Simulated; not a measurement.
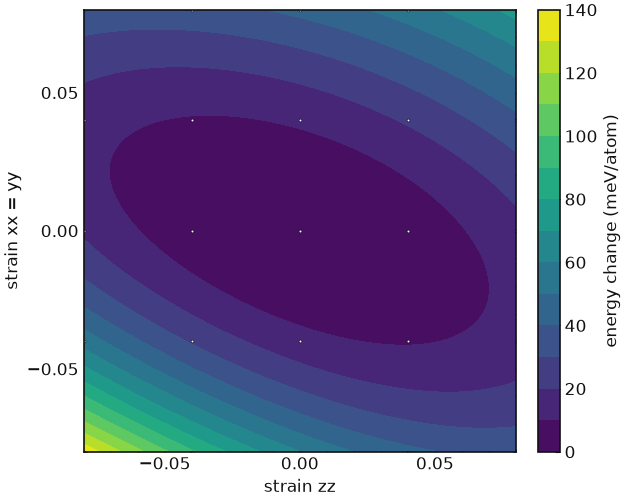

The plot gives the computed map of the energy change over strain zz and strain xx = yy.

Calculation: biaxial strain in the xy plane and strain along z of a crystal, fractional coordinates fixed, by plane-wave density functional theory with PAW datasets, free energies less that of the undisturbed cell, pressure positive in compression. Level: r2SCAN, no spin polarisation.

### For which of these solids was it computed?
A. RbAu, Pm-3m (No. 221), 34.4 Å³/atom
B. Nb, Fm-3m (No. 225), 18.9 Å³/atom
C. TlF, I4/mmm (No. 139), 21.7 Å³/atom

A, RbAu: energy change from 0 meV/atom to 138 meV/atom. The others give: Nb, energy change from −122 meV/atom to 620 meV/atom; TlF, energy change from −31 meV/atom to 265 meV/atom.

For Nb, limits of the calculation: reference crystal is not relaxed.

For RbAu, limits of the calculation: gap closes along the scan on a mesh chosen for the insulator; reference crystal is not relaxed.

For TlF, limits of the calculation: reference crystal is not relaxed.

Cost: 75 of the runs behind this (r2SCAN single point) took 4.7 to 25 s of wall time each (median 10 s), on one thread of various Arm Neoverse processors. The hosts were shared, and the program was a development build.
